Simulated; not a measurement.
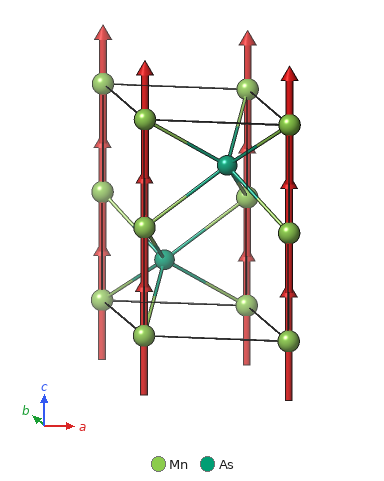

A ball-and-stick rendering, viewed slightly off an axis. The wireframe shows the simulation cell. Arrows are the site magnetic moments above 0.25 μB (those induced on non-metal atoms are left out); longer means larger, and red and blue are up and down (without spin-orbit coupling the axis itself is arbitrary).

This is the state reached for MnAs. Theory: DFT PBE, scalar-relativistic, plane waves, PAW. Numerical settings: wavefunction cutoff 420 eV, Brillouin-zone sampling on a 10×10×6 mesh, Gaussian smearing of 0.05 eV, collinear spins.

What order do the moments form, and how large are they?

Ferromagnetic (within this cell). Site moments: 2 Mn +2.8 μB. The net spin moment of the whole cell is 5.6 μB.

Provenance: a structure as deposited in the Crystallography Open Database. The cell was then strained or its atoms displaced on purpose. It was run through an electronic-structure code as a DFT input.

The PBE single point behind this (4 atoms in its input) took 20 s of wall time on 4 threads of Arm Neoverse V2, with a peak memory of 0.85 GiB. The host was shared, and the program was a development build.
